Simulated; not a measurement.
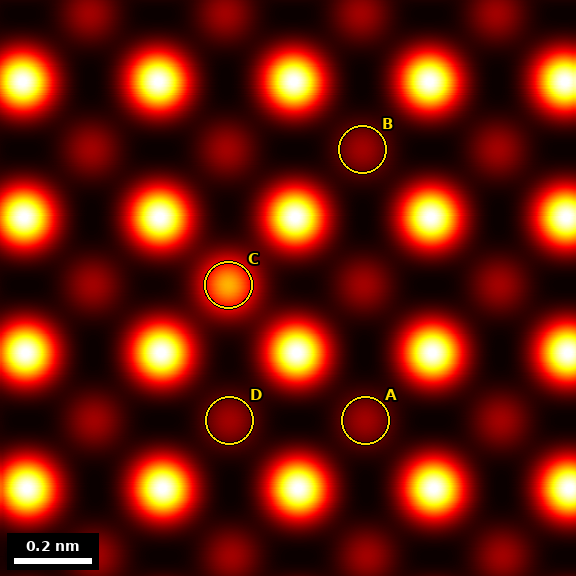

HAADF-like image of TmZn (Pm-3m, No. 221) along [001]. Simulation: incoherent imaging, intensity Z^1.7 per atom, probe width 1.30 Å, thin sample. The probe carries 25 % of its weight in a tail 2.5 times as wide. A slight drift was added.

The sample is 2 repeats (7.0 Å) thick. One point defect was put into the perfect crystal, without relaxing the atoms around it. Brightness is counted from the darkest point of the image. Host structure: the input geometry of an electronic-structure calculation (not necessarily at equilibrium).

Which ringed column holds the defect, and does it scatter more or less than its equals?

Answer. C; it scatters more. The column holds 2 atoms (Zn) through the sample, and one Zn site holds Tm (an antisite), so its peak rises to about 280 % of that of its equals.

The run behind this (4 atoms in its input) took 6.8 s of wall time on 2 threads (processor not recorded). The program was a development build.
